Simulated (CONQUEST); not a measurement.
# Run report: GeI2, geometry relaxation (part 1 of 2)

- system: GeI2 (P-3m1, 6 atoms in the cell)
- method: Kohn-Sham DFT of a periodic cell, PBEsol, PseudoDojo NC PBE, spin-polarised (CONQUEST 1.3)

The structure derives from an entry of the Crystallography Open Database.

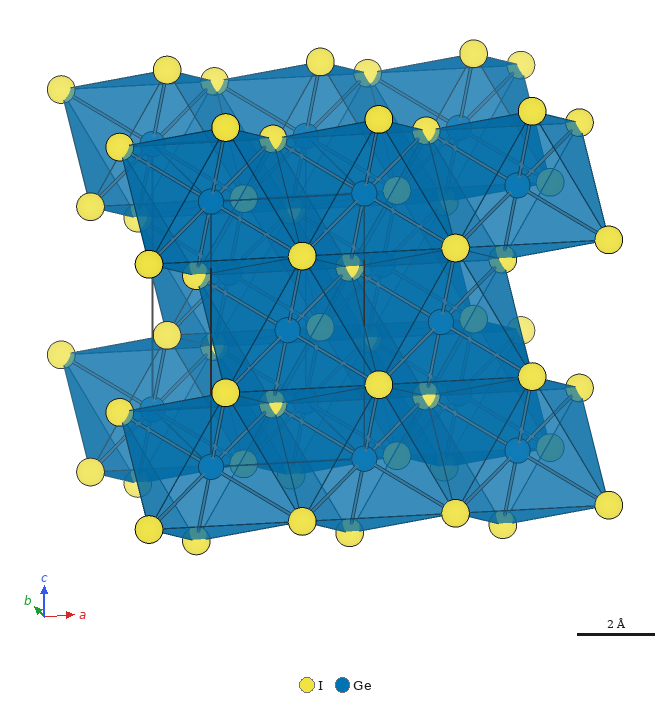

Fig. 1: The starting structure (polyhedral view of the cell of the calculation, repeated 2 × 1 × 1, seen slightly off an axis; polyhedra are completed across the faces of the cell).

The input:
```
IO.Title GeI2
IO.Coordinates coords.dat
IO.FractionalAtomicCoords T
IO.Iprint 2
IO.Iprint_init 1
General.NumberOfSpecies 3
General.PseudopotentialType hamann
General.FunctionalType -116133
General.DifferentFunctional T
AtomMove.TypeOfRun sqnm
AtomMove.FullStress T
Grid.GridCutoff 30
DM.SolutionMethod diagon
Diag.MPMesh T
Diag.GammaCentred T
Diag.MPMeshX 4
Diag.MPMeshY 3
Diag.MPMeshZ 3
Diag.kT 0.00183747
minE.SCTolerance 1e-6
SC.MaxIters 100
IO.AtomChargeOutput T
Spin.SpinPolarised T
Spin.FixSpin F
SC.LinearMixingFactor 0.3
SC.MaxPulay 8
AtomMove.NumSteps 30
AtomMove.WriteExtXYZ T
AtomMove.OutputFreq 1
AtomMove.WriteXSF F
AtomMove.MaxForceTol 1e-3
%block ChemicalSpeciesLabel
1 126.900 I_1
2 126.900 I_2
3 72.610 Ge
%endblock
%block I_1
Atom.SpinNeUp 3.7500
Atom.SpinNeDn 3.2500
%endblock
%block I_2
Atom.SpinNeUp 3.3750
Atom.SpinNeDn 3.6250
%endblock
%block Ge
Atom.SpinNeUp 7.0000
Atom.SpinNeDn 7.0000
%endblock
```

Run on 1 thread of Intel Xeon (Granite Rapids), 16 GiB of memory available, shared host.

Launched with:
```bash
Conquest
```

The program's output:
```
Simulation cell dimensions:     7.8046 a0 x    12.8312 a0 x    13.5179 a0

      Atomic coordinates (a0)
         Atom         X         Y         Z  Species
            1    0.0000    9.6234    4.5060        1
            2    3.9023    9.6234   11.2649        2
            3    0.0000    3.2078    9.0119        1
            4    3.9023    3.2078    2.2530        2
            5    0.0000    0.0000    0.0000        3
            6    3.9023    0.0000    6.7590        3

         Monkhorst-Pack mesh:   4 x   3 x   3 gamma-centred
        This calculation includes non-local pseudopotentials,
         with a maximum core radius of      7.09479220

    Job title: GeI2
    Job to be run: SQNM atomic relaxation

    Ground state search:
      Support functions represented with PAO basis
      1:1 PAO to SF mapping
      Spin-polarised electrons; population difference free
      Solving for the K matrix using diagonalisation
      Using Fermi-Dirac smearing

    Integration grid size:     20 x   32 x   36

    Integration grid spacing:  0.390 a0 x 0.401 a0 x 0.375 a0

    Number of species:  3
    --------------------------------------------------------
    |   #  mass (au)  Charge (e)  SF Rad (a0)  NSF  Label  |
    --------------------------------------------------------
    |   1    126.900       7.000        7.218    4  I_1    |
    |   2    126.900       7.000        7.218    4  I_2    |
    |   3     72.610      14.000        7.619    9  Ge     |
    --------------------------------------------------------
          SCF tolerance:                 0.00000100
          SCF iterations:               100

    LibXC version:  6. 2. 2
    Using the GGA functional Perdew, Burke & Ernzerhof SOL
    Using the GGA functional Perdew, Burke & Ernzerhof SOL

           radial cut-off to be used is taken to be max PAO cut-off radius for this species:    6.503269

           greatest ang. mom. for making density from PAOs:  1

           radial cut-off to be used is taken to be max PAO cut-off radius for this species:    6.503269

           greatest ang. mom. for making density from PAOs:  1

           radial cut-off to be used is taken to be max PAO cut-off radius for this species:    7.094792

           greatest ang. mom. for making density from PAOs:  2
    Minimum blocs/proc is      360. Maximum blocs/proc is      360
    set_atom_dens: In set_atomic_density, electrons (spin=1):      28.250000000000
    set_atom_dens: In set_atomic_density, electrons (spin=2):      27.750000000000
 matrix_size & matrix_size_padH =           34          34

    Screened ion int: energy:    -178.961683212624 Ha

    sqnm: starting SQNM atomic relaxation
    sqnm: Tolerance:   0.0010 Ha/a0 Maximum steps:   30
      PulayMixSC: Starting Pulay mixing, A_up =  0.300 A_dn =  0.300
      PulayMixSC: Spin populations are to be relaxed.
          Harris-Foulkes Energy            :      -229.790031843932098 Ha
      PulayMixSC: Pulay iteration     1 residual:              0.11863E-02
          Harris-Foulkes Energy            :      -229.776786010699198 Ha
      PulayMixSC: Pulay iteration     2 residual:              0.68700E-03
          Harris-Foulkes Energy            :      -229.776223191044608 Ha
      PulayMixSC: Pulay iteration     3 residual:              0.37320E-03
          Harris-Foulkes Energy            :      -229.776355048116841 Ha
      PulayMixSC: Pulay iteration     4 residual:              0.42768E-04
          Harris-Foulkes Energy            :      -229.776360785658426 Ha
      PulayMixSC: Pulay iteration     5 residual:              0.30325E-04
          Harris-Foulkes Energy            :      -229.776342063786444 Ha
      PulayMixSC: Pulay iteration     6 residual:              0.44221E-05
          Harris-Foulkes Energy            :      -229.776341646843207 Ha
      PulayMixSC: Pulay iteration     7 residual:              0.61173E-06
      PulayMixSC: Reached SCF tolerance of  0.61173E-06 after      7 iterations
      | Number of electrons (u/d)=        28.000034       28.000031
      |* Harris-Foulkes energy   =      -229.776341646843207 Ha
      |* DFT total energy        =      -229.776341646024036 Ha

      force: Forces on atoms (Ha/a0)
      force:  Atom   X              Y              Z
      force:     1   0.0000000000  -0.0317677895   0.0001179857
      force:     2   0.0000000000  -0.0317677791   0.0001186054
      force:     3  -0.0000000000   0.0317677895  -0.0001179857
      force:     4  -0.0000000000   0.0317677791  -0.0001186054
      force:     5  -0.0000000000   0.0000000000  -0.0000000000
      force:     6  -0.0000000000  -0.0000000000   0.0000000000

      force: Maximum force :        0.03176779(Ha/a0) on atom         1 in y direction
      force: Force Residual:        0.02593847 Ha/a0
      force: Total stress:         -7.70768692     0.00000000     0.00000000 GPa
                             0.00000000   -11.18255439    -0.09370551
                             0.00000000    -0.09370552    -7.24733831
      force: Average pressure:      8.71252654 GPa

      get_E_and_F: Change in energy during last step of electronic optimisation:  0.41694E-06

    GeomOpt - Iter:    0 MaxF:   0.03176779 Ha/a0 E:    -229.77634165 Ha dE:     0.00000000 Ha

      back_lm: Initial energy is      -229.776342 Ha
      PulayMixSC: Starting Pulay mixing, A_up =  0.300 A_dn =  0.300
      PulayMixSC: Spin populations are to be relaxed.
          Harris-Foulkes Energy            :      -229.780279283660690 Ha
      PulayMixSC: Pulay iteration     1 residual:              0.22406E-04
          Harris-Foulkes Energy            :      -229.780275522745939 Ha
      PulayMixSC: Pulay iteration     2 residual:              0.15787E-04
          Harris-Foulkes Energy            :      -229.780272614779335 Ha
      PulayMixSC: Pulay iteration     3 residual:              0.13597E-05
          Harris-Foulkes Energy            :      -229.780272594160550 Ha
      PulayMixSC: Pulay iteration     4 residual:              0.60199E-06
      PulayMixSC: Reached SCF tolerance of  0.60199E-06 after      4 iterations
      | Number of electrons (u/d)=        28.000031       28.000031
      |* Harris-Foulkes energy   =      -229.780272594160550 Ha
      |* DFT total energy        =      -229.780272590230851 Ha
      get_E_and_F: Change in energy during last step of electronic optimisation:  0.20619E-07

      force: Forces on atoms (Ha/a0)
      force:  Atom   X              Y              Z
      force:     1  -0.0000000000  -0.0296528709  -0.0001078420
      force:     2  -0.0000000000  -0.0296528780  -0.0001078399
      force:     3   0.0000000000   0.0296528709   0.0001078420
      force:     4   0.0000000000   0.0296528780   0.0001078399
      force:     5   0.0000000000  -0.0000000000  -0.0000000000
      force:     6  -0.0000000000  -0.0000000000   0.0000000000

      force: Maximum force :        0.02965288(Ha/a0) on atom         4 in y direction
      force: Force Residual:        0.02421163 Ha/a0
      force: Total stress:         -7.33736938     0.00000000    -0.00000000 GPa
                            -0.00000000   -10.72693965    -0.19032456
                            -0.00000000    -0.19032456    -6.82686714
      force: Average pressure:      8.29705872 GPa

      back_lm: Exit after    1 iterations with energy      -229.780273 Ha

      Simulation cell dimensions:     7.8046 a0 x    12.8312 a0 x    13.5179 a0

      Atomic coordinates (a0)
         Atom         X         Y         Z  Species
            1    0.0000    9.5917    4.5061        1
            2    3.9023    9.5917   11.2650        2
            3   -0.0000    3.2396    9.0118        1
            4    3.9023    3.2396    2.2529        2
            5   -0.0000    0.0000   -0.0000        3
            6    3.9023   -0.0000    6.7590        3
    sqnm: search direction has magnitude          0.01769964

    GeomOpt - Iter:    1 MaxF:   0.02965288 Ha/a0 E:    -229.78027259 Ha dE:    -0.00393095 Ha

    Force Residual:              0.02421163 Ha/a0
    Maximum force:               0.02965288 Ha/a0
    Force tolerance:             0.00100000 Ha/a0
    Energy change:              -0.00393095 Ha
      single_step: initial energy is      -229.780273 Ha
      PulayMixSC: Starting Pulay mixing, A_up =  0.300 A_dn =  0.300
      PulayMixSC: Spin populations are to be relaxed.
          Harris-Foulkes Energy            :      -229.782762756578052 Ha
      PulayMixSC: Pulay iteration     1 residual:              0.15132E-04
          Harris-Foulkes Energy            :      -229.782761014938899 Ha
      PulayMixSC: Pulay iteration     2 residual:              0.10560E-04
          Harris-Foulkes Energy            :      -229.782759607704293 Ha
      PulayMixSC: Pulay iteration     3 residual:              0.71182E-06
      PulayMixSC: Reached SCF tolerance of  0.71182E-06 after      3 iterations
      | Number of electrons (u/d)=        28.000026       28.000026
      |* Harris-Foulkes energy   =      -229.782759607704293 Ha
      |* DFT total energy        =      -229.782759592584910 Ha
      get_E_and_F: Change in energy during last step of electronic optimisation:  0.14072E-05

      force: Forces on atoms (Ha/a0)
      force:  Atom   X              Y              Z
      force:     1   0.0000000000  -0.0275820875  -0.0004740564
      force:     2   0.0000000000  -0.0275820901  -0.0004740564
      force:     3  -0.0000000000   0.0275820875   0.0004740564
      force:     4  -0.0000000000   0.0275820901   0.0004740564
      force:     5  -0.0000000000  -0.0000000000  -0.0000000000
      force:     6  -0.0000000000  -0.0000000000   0.0000000000

      force: Maximum force :        0.02758209(Ha/a0) on atom         4 in y direction
      force: Force Residual:        0.02252401 Ha/a0
      force: Total stress:         -7.03648124     0.00000000     0.00000000 GPa
                             0.00000000   -10.23323748    -0.27833959
                             0.00000000    -0.27833959    -6.37269505
      force: Average pressure:      7.88080459 GPa

      Simulation cell dimensions:     7.8046 a0 x    12.8312 a0 x    13.5179 a0

      Atomic coordinates (a0)
         Atom         X         Y         Z  Species
            1   -0.0000    9.5700    4.5060        1
            2    3.9023    9.5700   11.2649        2
            3    0.0000    3.2613    9.0120        1
            4    3.9023    3.2613    2.2530        2
            5    0.0000    0.0000   -0.0000        3
            6    3.9023   -0.0000    6.7590        3
    sqnm: search direction has magnitude          0.01658658

    GeomOpt - Iter:    2 MaxF:   0.02758209 Ha/a0 E:    -229.78275961 Ha dE:    -0.00248701 Ha

    Force Residual:              0.02252401 Ha/a0
    Maximum force:               0.02758209 Ha/a0
    Force tolerance:             0.00100000 Ha/a0
    Energy change:              -0.00248701 Ha
      single_step: initial energy is      -229.782760 Ha
      PulayMixSC: Starting Pulay mixing, A_up =  0.300 A_dn =  0.300
      PulayMixSC: Spin populations are to be relaxed.
          Harris-Foulkes Energy            :      -229.784951036422484 Ha
      PulayMixSC: Pulay iteration     1 residual:              0.13926E-04
          Harris-Foulkes Energy            :      -229.784949453298964 Ha
      PulayMixSC: Pulay iteration     2 residual:              0.97286E-05
          Harris-Foulkes Energy            :      -229.784948181507644 Ha
      PulayMixSC: Pulay iteration     3 residual:              0.68050E-06
      PulayMixSC: Reached SCF tolerance of  0.68050E-06 after      3 iterations
      | Number of electrons (u/d)=        28.000022       28.000022
      |* Harris-Foulkes energy   =      -229.784948181507644 Ha
      |* DFT total energy        =      -229.784948167919765 Ha
      get_E_and_F: Change in energy during last step of electronic optimisation:  0.12718E-05

      force: Forces on atoms (Ha/a0)
      force:  Atom   X              Y              Z
      force:     1  -0.0000000000  -0.0259902631  -0.0003022295
      force:     2  -0.0000000000  -0.0259902642  -0.0003022349
      force:     3  -0.0000000000   0.0259902631   0.0003022295
      force:     4   0.0000000000   0.0259902642   0.0003022349
      force:     5  -0.0000000000  -0.0000000000  -0.0000000000
      force:     6  -0.0000000000  -0.0000000000   0.0000000000

      force: Maximum force :        0.02599026(Ha/a0) on atom         2 in y direction
      force: Force Residual:        0.02122240 Ha/a0
      force: Total stress:         -6.74776395     0.00000000     0.00000000 GPa
                             0.00000000    -9.95093536    -0.22006575
                             0.00000000    -0.22006575    -6.17692484
      force: Average pressure:      7.62520805 GPa

      Simulation cell dimensions:     7.8046 a0 x    12.8312 a0 x    13.5179 a0

      Atomic coordinates (a0)
         Atom         X         Y         Z  Species
            1   -0.0000    9.5497    4.5054        1
            2    3.9023    9.5497   11.2644        2
            3    0.0000    3.2816    9.0125        1
            4    3.9023    3.2816    2.2535        2
            5   -0.0000   -0.0000   -0.0000        3
            6    3.9023   -0.0000    6.7590        3
    sqnm: search direction has magnitude          0.14993923

    GeomOpt - Iter:    3 MaxF:   0.02599026 Ha/a0 E:    -229.78494818 Ha dE:    -0.00218857 Ha

    Force Residual:              0.02122240 Ha/a0
    Maximum force:               0.02599026 Ha/a0
    Force tolerance:             0.00100000 Ha/a0
    Energy change:              -0.00218857 Ha
      single_step: initial energy is      -229.784948 Ha
      PulayMixSC: Starting Pulay mixing, A_up =  0.300 A_dn =  0.300
      PulayMixSC: Spin populations are to be relaxed.
          Harris-Foulkes Energy            :      -229.798793470879843 Ha
      PulayMixSC: Pulay iteration     1 residual:              0.12774E-03
          Harris-Foulkes Energy            :      -229.798656219256259 Ha
      PulayMixSC: Pulay iteration     2 residual:              0.84327E-04
          Harris-Foulkes Energy            :      -229.798546087256426 Ha
      PulayMixSC: Pulay iteration     3 residual:              0.95380E-05
          Harris-Foulkes Energy            :      -229.798545340482519 Ha
      PulayMixSC: Pulay iteration     4 residual:              0.37575E-05
          Harris-Foulkes Energy            :      -229.798545207187857 Ha
      PulayMixSC: Pulay iteration     5 residual:              0.20737E-06
      PulayMixSC: Reached SCF tolerance of  0.20737E-06 after      5 iterations
      | Number of electrons (u/d)=        28.000052       28.000052
      |* Harris-Foulkes energy   =      -229.798545207187857 Ha
      |* DFT total energy        =      -229.798545206518753 Ha
      get_E_and_F: Change in energy during last step of electronic optimisation:  0.13329E-06

      force: Forces on atoms (Ha/a0)
      force:  Atom   X              Y              Z
      force:     1   0.0000000000  -0.0112998052  -0.0021735555
      force:     2   0.0000000000  -0.0112998637  -0.0021741288
      force:     3  -0.0000000000   0.0112998052   0.0021735555
      force:     4  -0.0000000000   0.0112998637   0.0021741288
      force:     5   0.0000000000   0.0000000000   0.0000000000
      force:     6   0.0000000000   0.0000000000  -0.0000000000
```

Timing: the PBEsol relaxation behind this took 16 s of wall time on one thread of Intel Xeon 6975P-C (Granite Rapids). The machine was shared with other jobs, which can slow a run.
